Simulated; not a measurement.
The calculation's input:

```
crystal:
  lattice:
    - [-2.651726, 2.651726, 4.793525]
    - [2.651726, -2.651726, 4.793525]
    - [2.651726, 2.651726, -4.793525]
  atoms:
    - { symbol: Ta, position: [0.801911, 0.801911, 0.0] }
    - { symbol: Ta, position: [0.198089, 0.198089, 0.0] }
    - { symbol: O, position: [0.5, 0.5, 0.5] }
    - { symbol: O, position: [0.0, 0.0, 0.5] }
    - { symbol: O, position: [0.0, 0.5, 0.0] }
    - { symbol: O, position: [0.5, 0.0, 0.0] }
    - { symbol: O, position: [0.0, 0.0, 0.0] }
hamiltonian:
  xc: pbesol
  pseudopotentials: { kind: paw_fr }
magnetization:
  noncollinear: true
  spin_orbit: true
kpoints:
  mp_grid: { grid: [7, 7, 7] }
  band_path:
    path:
      - [[0.0, 0.0, 0.0], [0.5, -0.5, 0.0], [0.5, -0.5, 0.1530091155], [0.3265045578, -0.3265045578, 0.3265045578], [0.0, 0.0, 0.0], [0.5, 0.5, -0.5], [0.6734954422, 0.3265045578, -0.3265045578], [0.5, 0.0, 0.0], [0.75, -0.25, -0.25], [0.8469908845, 0.1530091155, -0.5], [0.5, 0.5, -0.5]]
      - [[0.5, -0.5, 0.0], [0.75, -0.25, -0.25]]
    npoints: 10
scf:
  occupations: { method: fermi_dirac, width: 0.05 }
  n_extra_bands: 17
output:
  forces: true
  stress: true
  eigenvalues: true
  fatbands: true
  write_density: true
  write_potential: true
  elf: true
  volumetric_format: npy
```

Launched as:

```sh
dft run input.yaml --threads 4 --pin off --max-ram 11264MiB --backend cpu --events-out ev --progress --plain --runs-dir out
```

Below, planes, directions and counts refer to the conventional cell (a = 5.30 Å, b = 5.30 Å, c = 9.59 Å, α = 90.00°, β = 90.00°, γ = 90.00°).

Space group I4/mmm; a structure from a database of computed crystals, not necessarily the ambient phase; computed pressure about −4 GPa in this cell.

Computed with Kohn-Sham DFT of a periodic cell, PBEsol, spin-orbit coupling, built-in PAW.

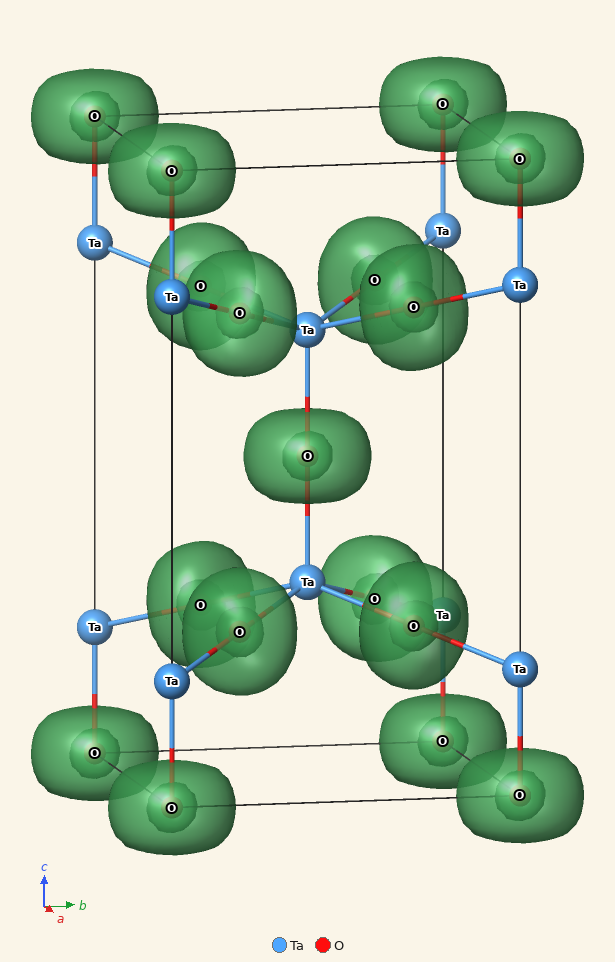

Ta2O5. Isosurface of the electron localisation function at 0.7 (green), seen slightly off an axis. Only the valence region is drawn (cores and ρ < 0.01 e/Å³ removed). Sticks mark near contacts.

In a PAW calculation such maps are meaningful between the atoms, not at the nuclei.

### What do the ELF domains correspond to?

At this value the surface marks out ten regions wrapped around O (the valence shell of each), counted in one cell of 14 atoms. Any copies at cell faces, edges or corners count once. Along the contacts the grid gives the following. Ta–O (1.90 Å): the ELF peaks at about 0.80 in the valence shell of O, 0.6 Å from its nucleus, and drops to about 0.25 between the two atoms (no shared electron pair shows on this line). Ta–O (1.94 Å): the ELF peaks at about 0.80 in the valence shell of O, 0.6 Å from its nucleus, and drops to about 0.25 between the two atoms; no localised pair shows between them.

Time and hardware: the PBEsol band structure with spin-orbit coupling behind this (7 atoms in its input) took 2.3 min of wall time on 4 threads of Arm Neoverse V2, with a peak memory of 1.7 GiB. The host was shared, and the program was a development build.
